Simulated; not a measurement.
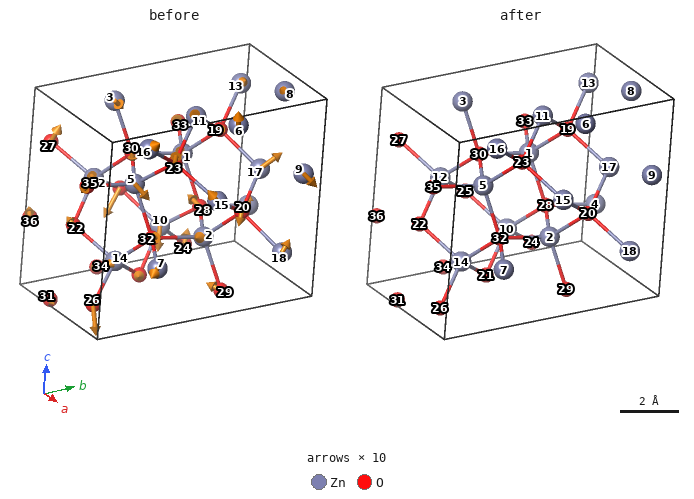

The structure of a crystal of ZnO (set up in P1) before (left) and after (right) a relaxation, at one scale. The orange arrows give the displacements, 10 times their true length.

The picture is a ball-and-stick view of the cell of the calculation, seen slightly off an axis.

Method: DFT PBEsol, scalar-relativistic, plane waves, PAW. (plane-wave cutoff 420 eV; k-point mesh 2 × 2 × 2; occupations gaussian; smearing width 0.02 eV; mesh shifted by (0.5, 0.5, 0.5); no spin polarisation; atoms relaxed in a fixed cell; force threshold 0.03 eV/Å; at most 25 steps)

Summarise the run.

Over 2 accepted moves (3 points after the start) the energy falls by 24.3 meV per atom. The largest force component goes from 1.5 to 0.025 eV/Å. 1 step only repeated the SCF at the same geometry. The largest move is that of O25, 0.12 Å along [1 −2 −3]. By element the largest moves are O 0.12 Å, Zn 0.10 Å. The cell doesn't change. Among the contacts that change: Zn17–O20 1.837 → 1.966 Å, Zn2–O28 1.852 → 1.967 Å, Zn17–O35 2.090 → 1.976 Å, Zn15–O25 1.859 → 1.967 Å. Among the angles between lasting bonds that change: Zn8–O26–Zn16 101.5° → 108.6°, Zn14–O26–Zn18 117.4° → 110.3°, O21–Zn10–O24 103.6° → 110.2°. The space group (tolerance 0.01 Å) goes from P1 (No. 1) to P6_3mc (No. 186).

A run of the PBEsol relaxation behind this (36 atoms in its input) needed 28 s of wall time on 8 threads of AMD EPYC 7B13 (Zen 3), with a peak memory of 1.9 GiB. Command: `dft run input.yaml --threads 8 --pin off --max-ram 16384MiB --backend cpu --events-out ev --progress --plain --runs-dir out`. The host was shared, and the program was a development build.
